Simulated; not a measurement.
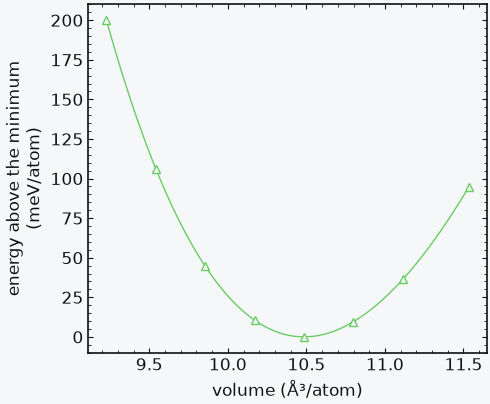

Plotted: energy above the minimum against volume for BW, space group I4_1/amd (No. 141).

Structure:
```
B W
1.0
    -1.57123    1.57123    8.49409
     1.57123   -1.57123    8.49409
     1.57123    1.57123   -8.49409
B W
4 4
Cartesian
  0.0000 0.0000 5.8420
  1.5712 0.0000 1.5950
  1.5712 0.0000 6.8991
  0.0000 0.0000 11.1462
  0.0000 0.0000 3.3446
  0.0000 1.5712 7.5916
  0.0000 1.5712 0.9025
  0.0000 0.0000 13.6436
```

Computed with an electronic-structure code: third-order Birch-Murnaghan fit to density functional energies at scaled volumes of the given relaxed cell, shape and atoms relaxed at each volume; energies count from the fitted minimum; plane waves with PAW datasets, Γ-centred k mesh. Level: PBE, no spin polarisation.

- wave cutoff: 420 eV
- k mesh: 16×16×16
- occupations: Gaussian
- smearing width: 0.1 eV

From this curve and the settings, what does the calculation give for the pressure at the same points?

The pressure falls from 56.99 GPa at volume 9.227 Å³/atom to −26.51 GPa at 11.533 Å³/atom, and changes sign near 10.48 Å³/atom.

| volume (Å³/atom) | pressure (GPa) |
| --- | --- |
| 9.227 | 56.99 |
| 9.541 | 39.22 |
| 9.856 | 24.05 |
| 10.170 | 11.08 |
| 10.485 | −0.01 |
| 10.799 | −9.49 |
| 11.114 | −17.57 |
| 11.533 | −26.51 |

Wall time of the runs with 8 atoms in the input, where recorded: PBE fixed-volume relaxation (7 runs), 88 s to 3 min each; PBE cell relaxation, 2.4 min. They ran on 2 threads of Arm Neoverse V2. Each time covers all that its run computed. The hosts were shared, so the times are rough. The program was a development build.
